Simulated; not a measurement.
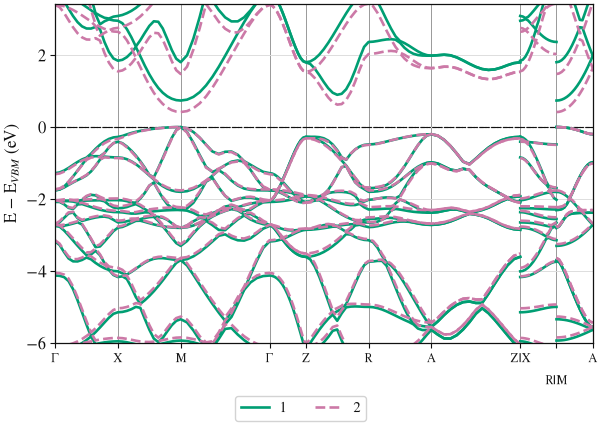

Band structures of PtS, space group P4_2/mmc, 4 atoms in the cell, by two methods on the same cell. Each is counted from its own valence-band top.

**Which curve is which? The methods: r2SCAN, PBE.**

1 is r2SCAN; 2 is PBE. r2SCAN gives a gap of 0.74 eV along the path and PBE gives a gap of 0.42 eV along the path.

Settings. r2SCAN: DFT r2SCAN, scalar-relativistic, plane waves, PAW, no spin polarisation, 10×10×6 k mesh, 500 eV cutoff. PBE: DFT PBE, scalar-relativistic, plane waves, PAW, no spin polarisation, 10×10×6 k mesh, 420 eV cutoff, Gaussian smearing of 0.02 eV.

Spin-orbit coupling is left out, which matters for Pt.

Wall-clock times with 4 atoms in the input: PBE single point, 60 s; r2SCAN single point, 95 s. They ran on one thread of Arm Neoverse V2. This isn't a like-for-like benchmark. The hosts were shared, and the program was a development build.
